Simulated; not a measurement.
## Single-point calculation of TiSe$_{2}$

The run: single-point calculation of TiSe$_{2}$ (P-3m1, 3 atoms in the cell). Method and program: independent-particle optics of PBE bands, plane waves, PAW, no spin polarisation.

The structure derives from an entry of the Crystallography Open Database. The geometry comes from this level: r2scan-rvv10. Figures and captions count atoms from 1; the log counts them from 0 in places.

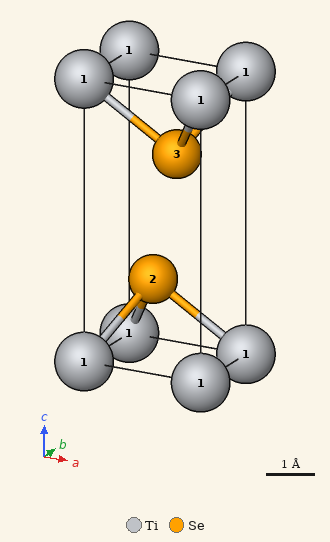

*The structure as given in the input (ball-and-stick view of the cell of the calculation, seen slightly off an axis; atoms are numbered from 1 in the order of the input). An atom can appear more than once, as a periodic image.*

Near neighbours in the periodic cell (some may lie outside the picture): Ti has 6 Se at 2.55 Å; Se has 3 Ti at 2.55 Å.

### Input
```yaml
crystal:
  lattice:
    - [3.5420251837, 0.0, 0.0]
    - [-1.7710125918, 3.0674837899, 0.0]
    - [0.0, 0.0, 6.0915063573]
  atoms:
    - { symbol: Ti, position: [0.0, 0.0, 0.0] }
    - { symbol: Se, position: [0.3333333333, 0.6666666667, 0.2498693024] }
    - { symbol: Se, position: [0.6666666667, 0.3333333333, 0.7501306976] }
kpoints:
  mp_grid: { grid: [6, 6, 4] }
hamiltonian:
  xc: pbe
scf:
  occupations: { method: fermi_dirac, width: 0.02 }
output:
  optics:
    e_range: [0, 12]
    de: 0.05
    sigma: 0.1
    bands: { spectra_wanted_up_to: 12 }
```

Run as:
```bash
dft run input.yaml --threads 4 --pin off --max-ram 3686MiB --backend cpu --events-out ev --progress --plain --runs-dir out
```

### Output
```
Engine: dft, aarch64-unknown-linux-gnu
Pseudopotentials: kind: paw
Pseudopotential: Ti, paw, valence charge 12, recommended cutoff 420 eV (normal), Ti.paw
Pseudopotential: Se, paw, valence charge 16, recommended cutoff 420 eV (normal), Se.paw
Functional definition: PBE
  parameter kappa = 0.804
  parameter beta = 0.06672455060314922
  exchange = pbe_x(kappa = kappa, mu = beta*pi^2/3)
  correlation = pbe_c(beta = beta)
Crystal: 3 atoms, lattice volume = 66.185 Å³
Basis set: ecut = 420 eV, 1287 PW (Γ)
Bands: 27, of which v1, the nominal top of the filled ones, is band 22 counted from 1 (21 counted from 0)
Symmetry: 12 space group operations
Space group: P-3m1 (ITA 164), of the structure as read, at distance tolerance 4.0e-5 Å
k-points: 24 of 144
Non-local potential: Ti, projectors of the file, l = 0: 3, l = 1: 2, l = 2: 3, l = 3: 1
Non-local potential: Se, projectors of the file, l = 0: 2, l = 1: 2, l = 2: 3, l = 3: 1
PAW form: soft (Blöchl's): semilocal exchange-correlation on the pseudo side does not see the compensation charge
PAW one-centre angular grid: Ti, 590 points (default); XC on 64 Gauss nodes
PAW one-centre angular grid: Se, 590 points (default); XC on 64 Gauss nodes
Initial density: superposition of atomic densities (neutral atoms: chi_scale 0, normalization atom), corrected by the library's trained network
Initial wavefunctions: pseudopotential atomic-orbital guess
Functional: x = pbe(κ = 0.804, μ = 0.2195149727645171), c = pbe(β = 0.06672455060314922)
SCF iter   1: F=—  HF=-13441.164982 eV  |F-HF|=—  |Δ(HF+E_count)|=         —  Δρ=2.36e-3  dr2=6.94e-3  ethr=1.77e-3  ⟨swp⟩=6.0  Hψ=2516  notcnv=0
preconditioner: auto → LDOS  [metal: Δε(μ)=0.014 eV  Ē_g=7.164 eV  σ=0.020 eV  W_gap=0.17  n_scr=22 (ndim 8)  ℏωp=18.3 eV  f_vac=0.045  D(μ)=2.25/eV (n_scr^D=22)  β→1.0]
SCF iter   2: F=—  HF=-13441.165292 eV  |F-HF|=—  |Δ(HF+E_count)|=   3.10e-4  Δρ=1.07e-3  dr2=1.18e-3  ethr=1.58e-5  ⟨swp⟩=2.0  Hψ=1029  notcnv=0  defer=9
SCF iter   3: F=—  HF=-13441.165195 eV  |F-HF|=—  |Δ(HF+E_count)|=   9.69e-5  Δρ=3.62e-4  dr2=1.48e-4  ethr=2.69e-6  ⟨swp⟩=2.0  Hψ=836  notcnv=0  defer=9
SCF iter   4: F=—  HF=-13441.165179 eV  |F-HF|=—  |Δ(HF+E_count)|=   1.60e-5  Δρ=6.66e-5  dr2=5.47e-6  ethr=3.37e-7  ⟨swp⟩=2.4  Hψ=1011  notcnv=0  defer=9
SCF iter   5: F=—  HF=-13441.165176 eV  |F-HF|=—  |Δ(HF+E_count)|=   3.10e-6  Δρ=3.33e-5  dr2=9.48e-7  ethr=1.24e-8  ⟨swp⟩=2.6  Hψ=1040  notcnv=0  defer=9
SCF iter   6: F=—  HF=-13441.165179 eV  |F-HF|=—  |Δ(HF+E_count)|=   2.50e-6  Δρ=7.05e-6  dr2=3.92e-8  ethr=2.15e-9  ⟨swp⟩=2.8  Hψ=1074  notcnv=0  defer=9
SCF iter   7: F=—  HF=-13441.165179 eV  |F-HF|=—  |Δ(HF+E_count)|=   2.01e-8  Δρ=1.27e-6  dr2=1.87e-9  ethr=8.90e-11  ⟨swp⟩=2.0  Hψ=794  notcnv=0  defer=9
SCF iter   8: F=—  HF=-13441.165179 eV  |F-HF|=—  |Δ(HF+E_count)|=  3.57e-10  Δρ=4.04e-7  dr2=1.15e-10  ethr=4.25e-12  ⟨swp⟩=2.0  Hψ=1132  notcnv=0  defer=9
SCF iter   9: F=-13441.165179 eV  HF=-13441.165179 eV  |F-HF|=5.46e-12  |Δ(HF+E_count)|=  7.28e-11  Δρ=9.63e-8  dr2=3.71e-12  ethr=1.00e-12  ⟨swp⟩=4.1  Hψ=1747  notcnv=0
SCF 1 converged in 9 iterations: F = -13441.165179 eV  dr2 = 3.71e-12
  greatest PAW one-centre occupation: 1.000 electrons in one spin orbital (limit 2), on the Se atom at site 2 (counted from 0), in its partial waves of l = 2
```

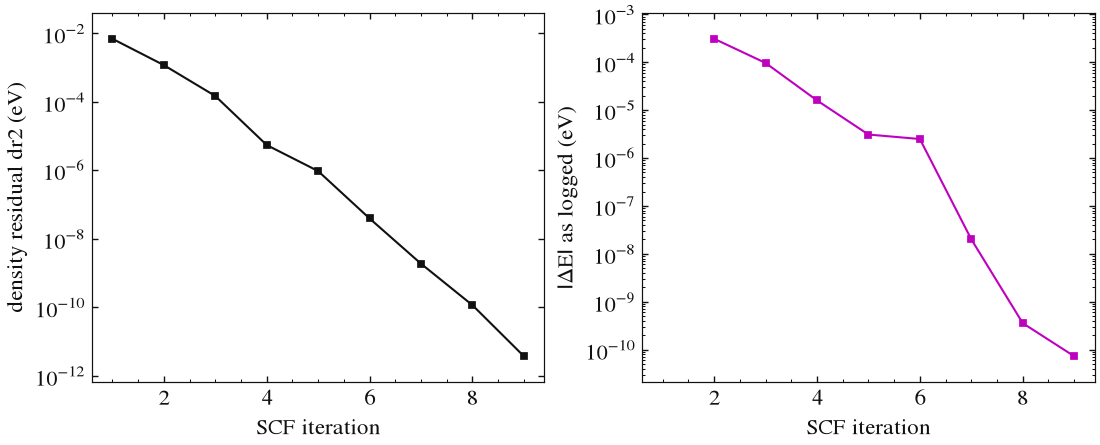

*Convergence of the self-consistent field: density residual dr2 and size of the energy change against the SCF iteration.*

The residual falls at every step.

```
NSCF: frozen V_eff on 24 k-points
Optics k sum: 0 of 24 k-points
Optics k sum: 2 of 24 k-points
Optics k sum: 3 of 24 k-points
Optics k sum: 4 of 24 k-points
Optics k sum: 5 of 24 k-points
Optics k sum: 6 of 24 k-points
Optics k sum: 8 of 24 k-points
Optics k sum: 9 of 24 k-points
Optics k sum: 10 of 24 k-points
Optics k sum: 11 of 24 k-points
Optics k sum: 12 of 24 k-points
Optics k sum: 14 of 24 k-points
Optics k sum: 15 of 24 k-points
Optics k sum: 16 of 24 k-points
Optics k sum: 17 of 24 k-points
Optics k sum: 18 of 24 k-points
Optics k sum: 20 of 24 k-points
Optics k sum: 21 of 24 k-points
Optics k sum: 22 of 24 k-points
Optics k sum: 23 of 24 k-points
Optics k sum: 24 of 24 k-points
Optics k sum: 0 of 24 k-points
Optics k sum: 2 of 24 k-points
Optics k sum: 3 of 24 k-points
Optics k sum: 4 of 24 k-points
Optics k sum: 5 of 24 k-points
Optics k sum: 6 of 24 k-points
Optics k sum: 8 of 24 k-points
Optics k sum: 9 of 24 k-points
Optics k sum: 10 of 24 k-points
Optics k sum: 11 of 24 k-points
Optics k sum: 12 of 24 k-points
Optics k sum: 14 of 24 k-points
Optics k sum: 15 of 24 k-points
Optics k sum: 16 of 24 k-points
Optics k sum: 17 of 24 k-points
Optics k sum: 18 of 24 k-points
Optics k sum: 20 of 24 k-points
Optics k sum: 21 of 24 k-points
Optics k sum: 22 of 24 k-points
Optics k sum: 23 of 24 k-points
Optics k sum: 24 of 24 k-points
Optics k sum: 0 of 24 k-points
Optics k sum: 2 of 24 k-points
Optics k sum: 3 of 24 k-points
Optics k sum: 4 of 24 k-points
Optics k sum: 5 of 24 k-points
Optics k sum: 6 of 24 k-points
Optics k sum: 8 of 24 k-points
Optics k sum: 9 of 24 k-points
Optics k sum: 10 of 24 k-points
Optics k sum: 11 of 24 k-points
Optics k sum: 12 of 24 k-points
Optics k sum: 14 of 24 k-points
Optics k sum: 15 of 24 k-points
Optics k sum: 16 of 24 k-points
Optics k sum: 17 of 24 k-points
Optics k sum: 18 of 24 k-points
Optics k sum: 20 of 24 k-points
Optics k sum: 21 of 24 k-points
Optics k sum: 22 of 24 k-points
Optics k sum: 23 of 24 k-points
Optics k sum: 24 of 24 k-points
Optics k sum: 0 of 24 k-points
Optics k sum: 2 of 24 k-points
Optics k sum: 3 of 24 k-points
Optics k sum: 4 of 24 k-points
Optics k sum: 5 of 24 k-points
Optics k sum: 6 of 24 k-points
Optics k sum: 8 of 24 k-points
Optics k sum: 9 of 24 k-points
Optics k sum: 10 of 24 k-points
Optics k sum: 11 of 24 k-points
Optics k sum: 12 of 24 k-points
Optics k sum: 14 of 24 k-points
Optics k sum: 15 of 24 k-points
Optics k sum: 16 of 24 k-points
Optics k sum: 17 of 24 k-points
Optics k sum: 18 of 24 k-points
Optics k sum: 20 of 24 k-points
Optics k sum: 21 of 24 k-points
Optics k sum: 22 of 24 k-points
Optics k sum: 23 of 24 k-points
Optics k sum: 24 of 24 k-points
output.optics: what the bands over the 44 summed would add to eps1, eps2 and the energy-loss function is held between a lower and an upper bound (6 Lanczos steps). eps1, eps2 and their loss function (loss_summed_bands) are given on every row as the summed bands alone make them. Along an axis, on a row where the two bounds hold the loss function to about 1 % of the greater of itself and 0.5 % of |1/eps|, its cell (loss_completed) is given, with the completed eps1 and eps2 that it is formed of (a cell that is left empty reads nan in the table and null in the record). The two bounds hold it so along every axis on all 240 rows up to 12.000 eV. The run works to bound the rows up to 12.000 eV and no higher ones: a peak of the loss function over that energy may be left empty with no warning. To have the run work for it, set output.optics.bands.spectra_wanted_up_to to a higher energy. perfect_screening_sum, loss_f_sum_n_eff and, beside carriers, perfect_screening_limit are those of loss_summed_bands: over the bounded function the two sums would run over rows that are not all bounded, and lack what the bands left out lay past the top of the energy grid. Bounded is said of the bands left out alone, which are those that the basis at basis.ecutwfc holds: it says nothing of that cutoff, of the k-point mesh, of what the sum inside its cells errs by (eps2_relative_error), of the factors of all_electron_strengths, nor of how far the SCF is converged. The bands left out are taken at the k-points, and what their mean over the points' cells stands off that by is in neither bound: the run's estimate of it, which the test of a row counts in, is 0.06 % of |eps| at the most among the values given; where the mean stood off by over 0.5 % the points' spread read 0.1 to 3 times that
SCF converged after 9 iterations
Free energy (F): -13441.165179 eV
Harris-Foulkes:  -13441.165179 eV  (|F-HF|=5.46e-12)
Internal energy: -13441.162572 eV  (E = F + TS)
E sigma→0 (E₀):  -13441.163875 eV
Entropy (-TS):   -0.002607 eV (-0.869 meV/atom)
Fermi energy:    9.418688 eV
--- Per-component energies (eV) ---
  E_band       = -934.131636
  E_kinetic    = 509.565667
  E_local      = -5906.338831  (includes V_loc(G=0)·N_el)
  E_nonlocal   = -1185.109015
  E_hartree    = 2849.172097
  E_xc         = -306.994475
  E_vxc        = -319.766243  (∫ρ·V_xc dr)
  E_paw        = -4868.933606  (= ΣΔE_a)
  E_vpaw       = 269.173621  (= ΣTr[D̂ρ^β])
  E_aug_tail   = -0.001095  (compensation charges beyond the density's cutoff)
  E_ewald      = -4532.523314
  E_smearing   = -0.002607  (= −TS)
  E_closure    = -0.000000  (closes the sum)
  Σ components = -13441.165179   (vs F -13441.165179, Δ=0.00e0)
--- Band table (eV; the first three rows and the last of 24) ---
  k-point 0: bands = ["-48.2100", "-37.9045", "-37.9045", "-37.9042", "-37.9042", "-37.8896", "-37.8896", "-37.8890", "-37.8890", "-37.8812", "-37.8808", "-24.4436", "-24.4283", "-24.4283", "-4.5311", "-3.1666", "4.1374", "7.0365", "7.0365", "9.4488", "9.8235", "9.8235", "9.8303", "9.8303", "10.0555", "12.7571", "12.7571"]
  k-point 1: bands = ["-48.2100", "-37.9045", "-37.9045", "-37.9042", "-37.9042", "-37.8896", "-37.8896", "-37.8891", "-37.8891", "-37.8811", "-37.8808", "-24.4436", "-24.4283", "-24.4283", "-4.4064", "-3.3687", "4.6574", "7.0579", "7.0579", "8.1953", "9.7318", "9.7318", "9.8266", "9.8266", "10.4758", "12.8910", "12.8910"]
  k-point 2: bands = ["-48.2100", "-37.9046", "-37.9046", "-37.9041", "-37.9041", "-37.8894", "-37.8894", "-37.8892", "-37.8892", "-37.8810", "-37.8810", "-24.4437", "-24.4283", "-24.4283", "-4.2120", "-3.6365", "5.5488", "6.9265", "7.0800", "7.0800", "9.6478", "9.6478", "9.8191", "9.8191", "10.5985", "13.0240", "13.0240"]
  k-point 23: bands = ["-48.2023", "-37.9037", "-37.9033", "-37.9033", "-37.9028", "-37.8898", "-37.8898", "-37.8896", "-37.8891", "-37.8800", "-37.8800", "-24.4891", "-24.4891", "-24.4209", "-2.8130", "-2.8130", "5.1527", "5.1527", "5.5433", "6.3414", "7.2888", "7.2888", "10.4667", "10.6668", "10.6668", "12.7373", "12.7373"]
```

### Summary

```json
{"quantity": "outcome", "value": "converged"}
{"quantity": "space group (tolerance 0.01 Å)", "value": "P-3m1 (164)"}
{"quantity": "electrons treated", "value": "44"}
{"quantity": "free energy", "value": "−13441.1652 eV"}
{"quantity": "Fermi energy", "value": "9.419 eV"}
{"quantity": "band gap", "value": "none (metallic)"}
{"quantity": "hardware", "value": "4 threads of Arm Neoverse V2, 24 GiB of memory available, shared host"}
{"quantity": "wall time", "value": "64 s (CPU time 4.1 min)"}
{"quantity": "peak memory", "value": "0.85 GiB"}
```

### Remarks

The program warns: the optical spectrum is taken on partly filled bands.
